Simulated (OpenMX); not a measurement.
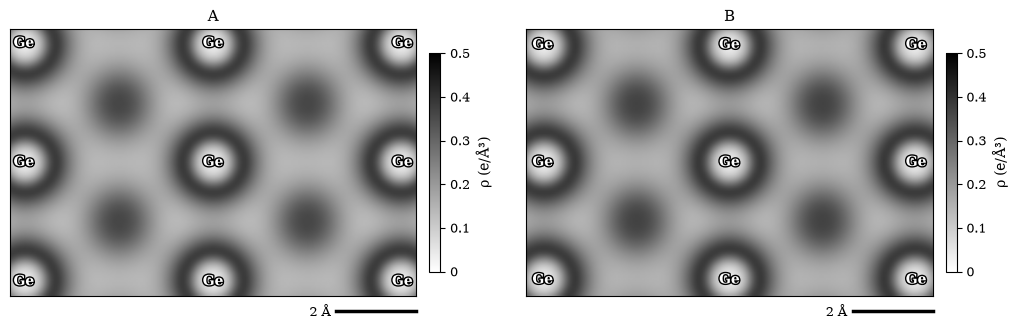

Ge. The valence electron density of two cells that differ in size, on the (11̄0) plane of each (indices in the axes of the calculation cell), at one length scale and on one colour scale; one has 17.5 and the other 18.3 Å³ an atom.

Space group Cmcm; a cell that goes back to a database of computed crystals (as listed there, or changed since), not necessarily the ambient phase.

These are results of OpenMX 3.8.5, Kohn-Sham DFT of a periodic cell, PBE, OpenMX 2013 PBE set, not measurements.

The density is the valence pseudo-density of a pseudopotential calculation; it isn't the true density close to the nuclei.

The larger cell:

```cif
data_structure
_symmetry_space_group_name_H-M 'P 1'
_symmetry_Int_Tables_number 1
_cell_length_a 2.9911
_cell_length_b 2.9911
_cell_length_c 4.7276
_cell_angle_alpha 90.000
_cell_angle_beta 90.000
_cell_angle_gamma 120.332
_cell_volume 36.51
loop_
_atom_site_label
_atom_site_type_symbol
_atom_site_fract_x
_atom_site_fract_y
_atom_site_fract_z
_atom_site_occupancy
Ge1 Ge 0.33345 0.66655 0.25000 1
Ge2 Ge 0.66655 0.33345 0.75000 1
```

The smaller cell: a = 2.951 Å, b = 2.951 Å, c = 4.664 Å, α = 90.00°, β = 90.00°, γ = 120.33°.

**Which is the denser cell? Describe the effect of the change.**

Panel B is the smaller cell, by 4 % in volume. From the larger cell to the smaller, one Ge–Ge contact goes from 2.98 to 2.94 Å, and the density at its midpoint from 0.19 to 0.2 e/Å³; the pressure goes from 5 to 9 GPa.

Of two timed runs behind this (PBE single point; inputs of 2 atoms), the shorter took 45 s of wall time and the longer 48 s, on one thread of Arm Neoverse V2. Launch command: `openmx Ge.dat -nt 1 > Ge.std`. The hosts were shared with other jobs, which can slow a run.
